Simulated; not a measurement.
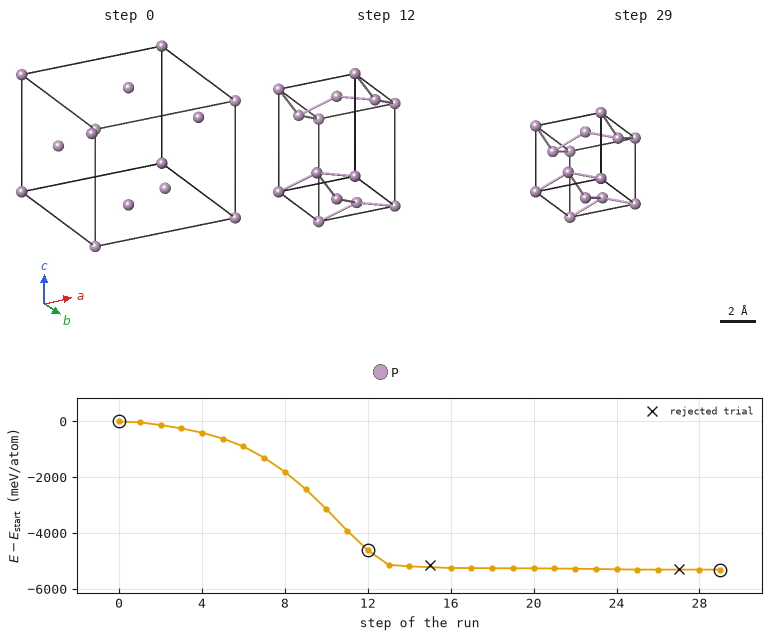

Frames of a relaxation of a crystal of P (set up in P4/nmm), marked on the history of the run. Style: ball-and-stick. Shown: the cell of the calculation, from a free direction.

Case: no spin polarisation.

These are results of an electronic-structure code, DFT r2SCAN, scalar-relativistic, plane waves, PAW, not measurements. Settings: plane-wave cutoff 500 eV; k-point mesh 4 × 4 × 4; occupations gaussian; smearing width 0.02 eV; no spin polarisation; cell and atoms relaxed; force threshold 0.01 eV/Å; at most 60 steps.

Q: What happens along the run?

A: The run was cut off at its time limit before the program reported convergence, but its last step already meets the force threshold: the largest component is 0.0023 eV/Å against 0.01 eV/Å. The pressure is within 0.01 GPa of its target. The largest moves relative to the cell, 0.75 Å, are those of P atoms. Cell: a = b 9.200 → 4.282 Å (−53.5 %), c 7.400 → 4.167 Å (−43.7 %). Volume −87.8 %. Some distances before and after: P–P 5.372 → 2.290 Å. New near contacts form, among them: P–P (5.37 → 2.29 Å). The space group stays P4/nmm (No. 129). After 27 accepted moves (29 points after the start) the energy has fallen by 5305 meV per atom. The largest force component goes from 0.32 to 0.0023 eV/Å. The pressure goes from −0.69 to −0.01 GPa. The line search rejected the trial steps at points 15, 27 of the run, counted from 0. Cost: 11 min on 1 thread of Intel(R) Xeon(R) 6975P-C (Granite Rapids), on a shared host, peak memory 2 GiB. From step 0 to 12: P atoms move most (1.72 Å), volume −74.1 %, energy −4607 meV per atom. From step 12 to 29: P atoms move most (0.36 Å), volume −53.0 %, energy −698 meV per atom.

```
step  E − E(0), meV/atom  largest force component, eV/Å  pressure, GPa  volume, Å³/atom      note
   0                0.00                         0.3157          -0.69          156.584          
   1              -34.81                         0.3475          -0.78          152.196          
   2             -128.02                         0.4220          -1.01          142.334          
   3             -247.86                         0.4996          -1.32          132.345          
   4             -403.78                         0.5787          -1.72          122.105          
   5             -610.93                         0.6558          -2.27          111.451          
   6             -895.03                         0.7341          -3.03          100.150          
   7            -1298.35                         0.8371          -4.12           88.045          
   8            -1804.18                         1.0215          -5.49           76.698          
   9            -2421.26                         1.1830          -7.14           66.350          
  10            -3136.35                         1.3442          -8.83           56.908          
  11            -3909.21                         0.7950          -9.85           48.300          
  12            -4607.49                         0.3506          -9.60           40.608          
  13            -5132.85                         0.1094          -5.45           33.595          
  14            -5187.45                         0.3385           6.94           27.327          
  15            -5130.82                         1.8673          -4.94           30.747  rejected
  16            -5247.42                         0.2024          -1.08           30.132          
  17            -5248.33                         0.4503          -1.22           29.650          
  18            -5255.44                         0.0138          -0.14           28.188          
  19            -5256.99                         0.0595           0.03           27.464          
  20            -5258.74                         0.2032           0.37           26.565          
  21            -5264.39                         0.3087           0.77           24.889          
  22            -5272.50                         0.4635           0.79           23.324          
  23            -5281.46                         0.6285           1.15           21.702          
  24            -5295.00                         0.5364           0.90           20.148          
  25            -5303.91                         0.0721          -0.13           19.576          
  26            -5304.27                         0.0426           0.21           19.417          
  27            -5295.52                         0.2501           1.05           17.919  rejected
  28            -5304.97                         0.0184          -0.08           19.215          
  29            -5305.09                         0.0023          -0.01           19.104
```

Limits of the set-up: without a dispersion correction the spacing of layers or molecules that only dispersion holds together is unreliable.
